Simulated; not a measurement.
# Run report: LiNbO$_{3}$, single-point calculation (part 2 of 2)

Continued. System: LiNbO$_{3}$ (R-3, 40 atoms in the cell). Method: DFT PBE, scalar-relativistic, plane waves, PAW, no spin polarisation; cutoff 420 eV, 3×3×3 k-mesh, Gaussian smearing of 0.05 eV. The structure derives from an entry of the Crystallography Open Database.

## The program's output, continued
```
  k-point 0: bands = ["-47.6292", "-47.5994", "-47.5994", "-47.5994", "-47.5699", "-47.5699", "-47.5699", "-47.5399", "-36.1078", "-36.1056", "-36.1056", "-36.1056", "-36.1047", "-36.1047", "-36.1047", "-36.1025", "-24.1774", "-24.1774", "-24.1774", "-24.1246", "-24.1246", "-24.0423", "-24.0423", "-24.0423", "-23.8296", "-23.8184", "-23.8184", "-23.8184", "-23.7557", "-23.7557", "-23.7557", "-23.6589", "-23.6354", "-23.6354", "-23.6354", "-23.6242", "-23.6242", "-23.5629", "-23.5629", "-23.5629", "-10.5380", "-9.9016", "-9.9016", "-9.9016", "-9.8290", "-9.8290", "-9.8290", "-9.6512", "-9.6512", "-9.6512", "-9.5627", "-9.5627", "-9.2534", "-9.2534", "-9.2534", "-9.1400", "-9.1400", "-9.1400", "-8.9937", "-8.9937", "-8.9314", "-8.7975", "-8.7975", "-8.7975", "1.9921", "1.9921", "1.9921", "2.2689", "2.3467", "2.3467", "2.3467", "2.5700", "2.5700", "2.5700", "2.6640", "2.6640", "2.6640", "2.8465", "2.8465", "2.9123", "2.9123", "3.4064", "3.4064", "3.4064", "3.5235", "3.5235", "3.5235", "3.5458", "3.5458", "3.5494", "4.1272", "4.1272", "4.1272", "4.3711", "4.3711", "4.3711", "4.4053", "4.5881", "4.5881", "4.5881", "4.6759", "4.6759", "4.6759", "4.7468", "4.7468", "4.7468", "4.8587", "4.8587", "5.1776", "5.1776", "5.1776", "5.1989", "5.3090", "5.3090", "5.3090", "5.6389", "5.6389", "5.6389", "5.8848", "6.0654", "6.0654", "6.0654", "6.0751", "6.0751", "6.1644", "6.1644", "6.1644", "6.1907", "6.1907", "6.1943", "6.3100", "6.3100", "6.3100", "6.3342", "6.3342", "6.3342", "10.3278", "10.3278", "10.3278", "10.6505", "10.7596", "10.7596", "10.7596", "10.8504", "10.9971", "10.9971", "11.0590", "11.0590", "11.0590", "11.1977", "11.1977", "11.1977", "11.5518", "11.5518", "11.5518", "11.5808", "11.5808", "11.6884"]
  k-point 1: bands = ["-47.6239", "-47.6103", "-47.5994", "-47.5994", "-47.5699", "-47.5699", "-47.5589", "-47.5452", "-36.1074", "-36.1065", "-36.1056", "-36.1056", "-36.1047", "-36.1047", "-36.1038", "-36.1028", "-24.1867", "-24.1866", "-24.1653", "-24.1391", "-24.1088", "-24.0693", "-24.0204", "-24.0198", "-23.8439", "-23.8415", "-23.8133", "-23.7815", "-23.7747", "-23.7430", "-23.7392", "-23.7065", "-23.6474", "-23.6449", "-23.6258", "-23.6205", "-23.5995", "-23.5740", "-23.5556", "-23.5550", "-10.4302", "-10.1567", "-9.9523", "-9.9438", "-9.7927", "-9.7647", "-9.7017", "-9.6611", "-9.6402", "-9.6319", "-9.6071", "-9.5850", "-9.2422", "-9.2194", "-9.1786", "-9.1717", "-9.1513", "-9.1016", "-9.0802", "-9.0163", "-8.8593", "-8.8096", "-8.8013", "-8.7981", "2.0565", "2.0607", "2.1049", "2.2906", "2.3102", "2.3166", "2.3671", "2.4706", "2.5083", "2.5504", "2.6795", "2.6879", "2.8260", "2.8291", "2.9386", "2.9964", "3.0920", "3.1410", "3.1509", "3.1730", "3.4526", "3.4642", "3.5261", "3.5597", "3.5750", "3.8509", "3.8868", "3.9028", "4.0062", "4.1306", "4.1490", "4.2385", "4.3068", "4.3694", "4.5129", "4.5618", "4.7424", "4.8008", "4.8500", "4.8710", "4.9017", "5.0879", "5.1147", "5.1737", "5.2190", "5.2414", "5.3249", "5.4474", "5.5001", "5.5353", "5.5490", "5.6607", "5.7138", "5.7239", "5.7329", "5.8451", "5.8858", "5.8937", "5.9160", "5.9373", "6.0616", "6.0860", "6.1336", "6.1469", "6.1895", "6.1981", "6.2491", "6.2729", "6.2823", "6.3138", "6.3203", "6.3731", "10.3458", "10.3916", "10.4032", "10.5111", "10.6686", "10.7901", "10.8076", "10.8677", "10.8894", "10.9346", "10.9947", "11.0339", "11.2243", "11.2534", "11.3174", "11.3632", "11.4883", "11.5080", "11.5159", "11.5285", "11.5491", "11.5931"]
  k-point 2: bands = ["-47.6238", "-47.6102", "-47.5996", "-47.5996", "-47.5698", "-47.5698", "-47.5590", "-47.5453", "-36.1073", "-36.1062", "-36.1061", "-36.1061", "-36.1042", "-36.1042", "-36.1041", "-36.1030", "-24.1863", "-24.1862", "-24.1652", "-24.1390", "-24.1096", "-24.0705", "-24.0194", "-24.0193", "-23.8441", "-23.8437", "-23.8157", "-23.7856", "-23.7716", "-23.7375", "-23.7365", "-23.7050", "-23.6499", "-23.6488", "-23.6247", "-23.6201", "-23.5989", "-23.5736", "-23.5559", "-23.5555", "-10.3938", "-10.1078", "-10.0075", "-10.0027", "-9.7924", "-9.7920", "-9.7074", "-9.6675", "-9.6561", "-9.6264", "-9.5976", "-9.5556", "-9.2166", "-9.1917", "-9.1603", "-9.1592", "-9.1514", "-9.1359", "-9.1096", "-9.0454", "-8.8521", "-8.8034", "-8.7895", "-8.7719", "2.0734", "2.1012", "2.1876", "2.2265", "2.3433", "2.3955", "2.4086", "2.5208", "2.5595", "2.5756", "2.5870", "2.5889", "2.7321", "2.8408", "2.8726", "2.8954", "3.0358", "3.0502", "3.2321", "3.3335", "3.4017", "3.4911", "3.5674", "3.6162", "3.6920", "3.8014", "3.8024", "3.9056", "3.9068", "4.0854", "4.0888", "4.2258", "4.2752", "4.3856", "4.5089", "4.5307", "4.5909", "4.6637", "4.9407", "4.9544", "5.0368", "5.0804", "5.0899", "5.0922", "5.2540", "5.2668", "5.3758", "5.4235", "5.5505", "5.5903", "5.6035", "5.6516", "5.6892", "5.6938", "5.7147", "5.8581", "5.8721", "5.8749", "5.9271", "6.0680", "6.1023", "6.1036", "6.1230", "6.1554", "6.1569", "6.1973", "6.2237", "6.2432", "6.2697", "6.3553", "6.3580", "6.4120", "10.3307", "10.3750", "10.3777", "10.4773", "10.6035", "10.6657", "10.7714", "10.8339", "10.9244", "11.0250", "11.0540", "11.1373", "11.1757", "11.2092", "11.3029", "11.3249", "11.5044", "11.5383", "11.5424", "11.5630", "11.5852", "11.6626"]
  k-point 5: bands = ["-47.6237", "-47.6104", "-47.5996", "-47.5996", "-47.5698", "-47.5698", "-47.5588", "-47.5454", "-36.1069", "-36.1068", "-36.1061", "-36.1061", "-36.1042", "-36.1042", "-36.1035", "-36.1034", "-24.1861", "-24.1860", "-24.1643", "-24.1399", "-24.1098", "-24.0698", "-24.0203", "-24.0195", "-23.8455", "-23.8419", "-23.8202", "-23.7839", "-23.7696", "-23.7392", "-23.7334", "-23.7029", "-23.6515", "-23.6481", "-23.6278", "-23.6190", "-23.5977", "-23.5746", "-23.5560", "-23.5554", "-10.3138", "-10.1989", "-10.0048", "-10.0014", "-9.8259", "-9.7988", "-9.7480", "-9.6328", "-9.6212", "-9.5992", "-9.5852", "-9.5755", "-9.2374", "-9.2051", "-9.1916", "-9.1664", "-9.1384", "-9.1338", "-9.1089", "-9.0253", "-8.8878", "-8.7784", "-8.7585", "-8.7532", "2.0502", "2.0696", "2.1501", "2.3517", "2.3732", "2.3738", "2.4063", "2.4350", "2.5888", "2.5946", "2.6279", "2.6698", "2.7276", "2.9168", "2.9200", "2.9649", "2.9919", "3.0463", "3.1515", "3.3443", "3.4414", "3.4543", "3.5702", "3.6023", "3.6398", "3.6502", "3.7784", "3.8738", "4.0051", "4.0458", "4.1766", "4.1972", "4.2686", "4.3333", "4.4046", "4.5600", "4.5681", "4.5716", "4.8027", "4.8548", "4.8897", "5.0123", "5.0170", "5.0704", "5.1782", "5.5140", "5.5318", "5.5450", "5.5837", "5.6207", "5.6424", "5.6703", "5.7145", "5.7694", "5.7758", "5.8712", "5.8949", "5.9427", "5.9728", "5.9983", "6.0038", "6.0644", "6.1137", "6.1565", "6.2054", "6.2266", "6.2427", "6.2707", "6.2777", "6.3641", "6.3968", "6.4174", "10.3151", "10.3500", "10.3876", "10.4131", "10.5655", "10.6162", "10.6640", "10.9129", "10.9174", "10.9665", "11.0685", "11.0851", "11.2768", "11.2813", "11.3692", "11.3767", "11.4948", "11.5031", "11.5377", "11.5857", "11.5958", "11.6660"]
```

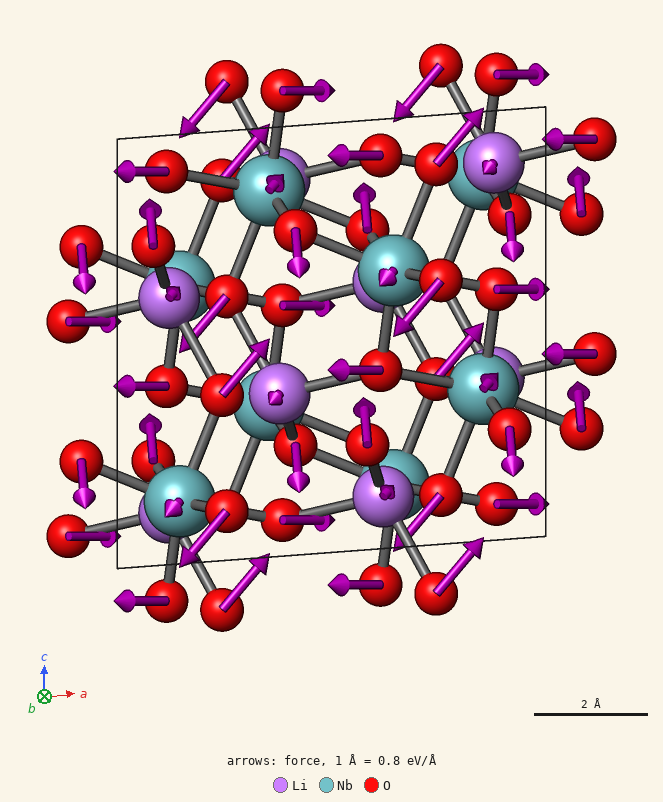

Fig. 1: Forces on the atoms as pink arrows (ball-and-stick view of the cell of the calculation, along the b axis; bonded neighbours outside the cell are drawn too). The largest act on all 24 O atoms (1.07 eV/Å); all 8 Nb atoms (0.40 eV/Å). Atoms are counted from 1 in the order of the input and aren't labelled in the picture. The geometry is not a stationary point of this energy.

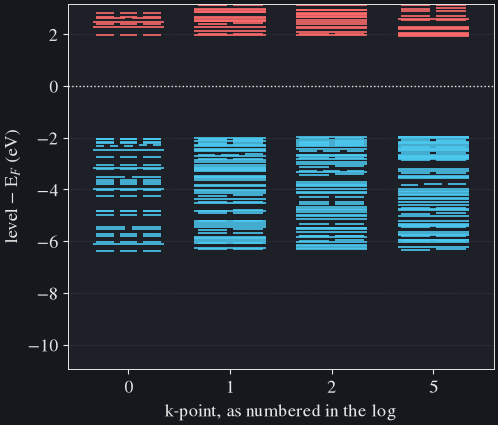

Fig. 2: Kohn–Sham levels near the Fermi level (dotted) at the few k-points that the log prints; levels within 0.02 eV of each other stand side by side. Among these points the highest filled and lowest empty levels are 3.90 eV apart; the gap on the full mesh, 3.82 eV, has an edge at a point that isn't printed.

Timing: the run behind this (40 atoms in its input) took 14 s on 4 threads of Arm Neoverse N1, with a peak memory of 1.9 GiB. The command was `dft run input.yaml --threads 4 --pin off --max-ram 10240MiB --backend cpu --events-out ev --progress --plain --runs-dir out`. The host was shared with other jobs. The program was a development build.
